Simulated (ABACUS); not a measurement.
Geometry relaxation, with input and output: Gd (part 4 of 4)

The same run, continued: Gd (P6₃/mmc, 2 atoms in the cell); Kohn-Sham DFT of a periodic cell, PBE, PseudoDojo NC SR 0.4.1 PBE standard, lanthanides 3+ (f in core), no spin polarisation (ABACUS 3.10.1); cutoff 707.5 eV, 6×6×4 k-mesh, fermi-dirac of 0.05 eV. The structure derives from an entry of the Crystallography Open Database. It belongs to a series of runs on one base structure; here: pressure_kbar = 0.

Geometry of the input (Å; fractional positions):
```
3.6360  0.0000  0.0000
-1.8180  3.1489  0.0000
0.0000  0.0000  5.7826
Gd 0.6667  0.3333  0.7500
Gd 0.3333  0.6667  0.2500
```

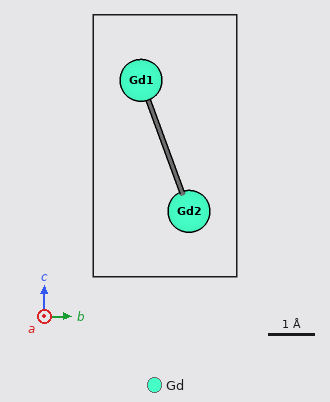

Fig. 1: The geometry at step 4 of the log (ball-and-stick view of the cell of the calculation, along the a axis; atoms are numbered from 1 in the order of the input).

### What the program printed, continued
```
 Lattice vectors: (Cartesian coordinate: in unit of a_0)
            +3.633146           -0.000000           -0.000000
            -1.816573           +3.146397           +0.000000
            -0.000000           +0.000000           +5.726912
 Reciprocal vectors: (Cartesian coordinate: in unit of 2 pi/a_0)
            +0.275244           +0.158912           -0.000000
            +0.000000           +0.317824           -0.000000
            +0.000000           -0.000000           +0.174614

 -------------------------------------------
 STEP OF RELAXATION : 8
 -------------------------------------------

[... set-up of the moved cell ...]

 PW ALGORITHM --------------- ION=   8  ELEC=   1--------------------------------
 Notice: Threshold on eigenvalues was too large.
 hsover_error=0.220000 > DRHO=0.000000
 Origin diag ethr = 0.010000
 New diag ethr = 0.000000

 Density error is 0.000000016976
                          Error Threshold = 0.000000000254
----------------------------------------------------------
     Energy           Rydberg                 eV
----------------------------------------------------------
 E_KohnSham     -166.4230560864      -2264.3018413491
 E_Harris       -166.4226799453      -2264.2967236857
 E_Fermi        0.7643127855         10.3990089376
----------------------------------------------------------

 PW ALGORITHM --------------- ION=   8  ELEC=   2--------------------------------

 Density error is 0.000000000403
                          Error Threshold = 0.000000000077
----------------------------------------------------------
     Energy           Rydberg                 eV
----------------------------------------------------------
 E_KohnSham     -166.4230560880      -2264.3018413707
 E_KS(sigma->0) -166.4216305955      -2264.2824465505
 E_Harris       -166.4230049954      -2264.3011462206
 E_band         -16.1057306292       -219.1297070097
 E_one_elec     -31.4577798822       -428.0050528274
 E_Hartree      21.8621765698        297.4501720316
 E_xc           -41.2231238231       -560.8693733538
 E_Ewald        -115.6014779676      -1572.8387975808
 E_entropy(-TS) -0.0028509850        -0.0387896403
 E_descf        0.0000000000         0.0000000000
 E_exx          0.0000000000         0.0000000000
 E_Fermi        0.7643172528         10.3990697177
----------------------------------------------------------

 charge density convergence is achieved
 final etot is -2264.30184137068 eV
 EFERMI = 10.39906971772 eV

 STATE ENERGY(eV) AND OCCUPATIONS    NSPIN == 1
 1/6 kpoint (Cartesian) = 0.00000 0.00000 0.00000 (2815 pws)
       1     -33.917804       0.013889
       2     -33.837383       0.013889
       3     -11.972024       0.013889
       4     -11.313863       0.013889
       5     -11.313863       0.013889
       6     -11.193673       0.013889
       7     -11.193673       0.013889
       8     -11.154778       0.013889
       9       5.622537       0.013889
      10       8.255545       0.013889
      11      11.855544       0.000000
      12      12.032293       0.000000
      13      12.032293       0.000000
      14      12.326496       0.000000
      15      12.716371       0.000000

 2/6 kpoint (Cartesian) = -0.04587 0.02649 0.00000 (2823 pws)
       1     -33.903191       0.083333
       2     -33.832247       0.083333
       3     -11.907169       0.083333
       4     -11.447528       0.083333
       5     -11.357660       0.083333
       6     -11.331615       0.083333
       7     -11.211748       0.083333
       8     -11.186277       0.083333
       9       6.262234       0.083333
      10       8.838880       0.083333
      11      11.016408       0.000000
      12      11.077185       0.000000
      13      12.120604       0.000000
      14      12.667273       0.000000
      15      12.667919       0.000000

 3/6 kpoint (Cartesian) = -0.09175 0.05297 0.00000 (2826 pws)
       1     -33.871066       0.083333
       2     -33.824715       0.083333
       3     -11.747897       0.083333
       4     -11.713425       0.083333
       5     -11.586036       0.083333
       6     -11.438636       0.083333
       7     -11.278197       0.083333
       8     -11.252782       0.083333
       9       7.719641       0.083333
      10       9.258677       0.083333
      11       9.812484       0.083333
      12      10.595064       0.001621
      13      11.946087       0.000000
      14      12.005387       0.000000
      15      12.103286       0.000000

 4/6 kpoint (Cartesian) = 0.13762 0.23837 0.00000 (2822 pws)
       1     -33.851146       0.041667
       2     -33.824726       0.041667
       3     -11.844500       0.041667
       4     -11.704777       0.041667
       5     -11.628084       0.041667
       6     -11.476983       0.041667
       7     -11.364009       0.041667
       8     -11.274599       0.041667
       9       8.608494       0.041667
      10       8.903413       0.041667
      11       9.337472       0.041667
      12      10.643314       0.000313
      13      11.730808       0.000000
      14      11.895731       0.000000
      15      12.551805       0.000000

 5/6 kpoint (Cartesian) = -0.04587 0.07946 0.00000 (2830 pws)
       1     -33.879667       0.083333
       2     -33.826050       0.083333
       3     -11.793693       0.083333
       4     -11.586443       0.083333
       5     -11.573701       0.083333
       6     -11.394099       0.083333
       7     -11.281782       0.083333
       8     -11.249288       0.083333
       9       7.363372       0.083333
      10       9.636640       0.083333
      11      10.150317       0.082762
      12      10.295183       0.074060
      13      11.738206       0.000000
      14      11.759588       0.000000
      15      12.544628       0.000000

 6/6 kpoint (Cartesian) = 0.13762 0.18540 0.00000 (2835 pws)
       1     -33.851271       0.166667
       2     -33.824608       0.166667
       3     -11.776224       0.166667
       4     -11.662599       0.166667
       5     -11.630526       0.166667
       6     -11.520038       0.166667
       7     -11.361436       0.166667
       8     -11.352603       0.166667
       9       8.783152       0.166667
      10       9.467014       0.166667
      11       9.489230       0.166667
      12      10.311535       0.142007
      13      11.461310       0.000000
      14      11.925681       0.000000
      15      12.392765       0.000000

------------------------------------------------------------------------------------------
 TOTAL-FORCE (eV/Angstrom)
------------------------------------------------------------------------------------------
                       Gd1         0.0000000000         0.0000000000         0.0000000000
                       Gd2         0.0000000000         0.0000000000         0.0000000000
------------------------------------------------------------------------------------------

----------------------------------------------------------------
 TOTAL-STRESS (KBAR)
----------------------------------------------------------------
         0.1553475332         0.0000000000         0.0000000000
        -0.0000000000         0.1553475332         0.0000000000
         0.0000000000        -0.0000000000        -0.0268882712
----------------------------------------------------------------
 TOTAL-PRESSURE: 0.094602 KBAR

 Largest gradient in force is 0.000000 eV/A.
 Threshold is 0.020000 eV/A.

 Largest gradient in stress is 0.155348 kbar.
 Threshold is 0.200000 kbar.

 Relaxation is converged!

 --------------------------------------------
 !FINAL_ETOT_IS -2264.3018413706822685 eV
 --------------------------------------------
```

### Trajectory as extended XYZ (Å, eV, eV/Å), 8 frames, from step=0 to step=7
```
2
Lattice="3.6360 0.0000 0.0000 -1.8180 3.1489 0.0000 0.0000 0.0000 5.7826" Properties=species:S:1:pos:R:3:forces:R:3 step=0 energy=-2264.30012 pressure_GPa=-0.45
Gd    1.8180    1.0496    4.3369    0.0000   0.0000   0.0000
Gd    0.0000    2.0992    1.4457    0.0000   0.0000   0.0000
2
Lattice="3.6256 0.0000 -0.0000 -1.8128 3.1399 0.0000 0.0000 -0.0000 5.7347" Properties=species:S:1:pos:R:3:forces:R:3 step=1 energy=-2264.30168 pressure_GPa=0.11
Gd    1.8128    1.0466    4.3010    0.0000   0.0000   0.0000
Gd    0.0000    2.0932    1.4337    0.0000   0.0000   0.0000
2
Lattice="3.6265 0.0000 -0.0000 -1.8133 3.1407 0.0000 0.0000 -0.0000 5.7390" Properties=species:S:1:pos:R:3:forces:R:3 step=2 energy=-2264.30170 pressure_GPa=0.05
Gd    1.8133    1.0469    4.3042    0.0000   0.0000   0.0000
Gd    0.0000    2.0938    1.4347    0.0000   0.0000   0.0000
2
Lattice="3.6303 -0.0000 -0.0000 -1.8152 3.1440 0.0000 0.0000 0.0000 5.7324" Properties=species:S:1:pos:R:3:forces:R:3 step=3 energy=-2264.30181 pressure_GPa=0.02
Gd    1.8152    1.0480    4.2993    0.0000   0.0000   0.0000
Gd    0.0000    2.0960    1.4331    0.0000   0.0000   0.0000
2
Lattice="3.6325 -0.0000 -0.0000 -1.8163 3.1459 0.0000 0.0000 0.0000 5.7286" Properties=species:S:1:pos:R:3:forces:R:3 step=4 energy=-2264.30184 pressure_GPa=0.01
Gd    1.8163    1.0486    4.2965    0.0000   0.0000   0.0000
Gd    0.0000    2.0972    1.4322    0.0000   0.0000   0.0000
2
Lattice="3.6327 -0.0000 -0.0000 -1.8164 3.1460 0.0000 0.0000 0.0000 5.7280" Properties=species:S:1:pos:R:3:forces:R:3 step=5 energy=-2264.30184 pressure_GPa=0.01
Gd    1.8164    1.0487    4.2960    0.0000   0.0000   0.0000
Gd    0.0000    2.0974    1.4320    0.0000   0.0000   0.0000
2
Lattice="3.6330 -0.0000 -0.0000 -1.8165 3.1463 0.0000 -0.0000 0.0000 5.7272" Properties=species:S:1:pos:R:3:forces:R:3 step=6 energy=-2264.30184 pressure_GPa=0.00
Gd    1.8165    1.0488    4.2954    0.0000   0.0000   0.0000
Gd    0.0000    2.0975    1.4318    0.0000   0.0000   0.0000
2
Lattice="3.6331 -0.0000 -0.0000 -1.8166 3.1464 0.0000 -0.0000 0.0000 5.7269" Properties=species:S:1:pos:R:3:forces:R:3 step=7 energy=-2264.30184 pressure_GPa=0.01
Gd    1.8166    1.0488    4.2952    0.0000   0.0000   0.0000
Gd    0.0000    2.0976    1.4317    0.0000   0.0000   0.0000
```

### Summary

```csv
quantity,value
outcome,converged
space group (tolerance 0.01 Å),P6₃/mmc (194)
electrons treated,22
free energy,−2264.3018 eV
Fermi energy,10.399 eV
gap on the k-point mesh,none (metallic)
pressure,0.01 GPa
final volume,65.47 Å³
largest force (length of the vector) at the end,under 0.001 eV/Å
final cell,"a = 3.633 Å, b = 3.633 Å, c = 5.727 Å, α = 90.00°, β = 90.00°, γ = 120.00°"
hardware,"4 threads of Intel Xeon (Granite Rapids), 176 GiB of memory available, shared host"
wall time,12 s (CPU time 45 s)
peak memory,0.36 GiB
```

Points of doubt noted for this run: f electrons in core.
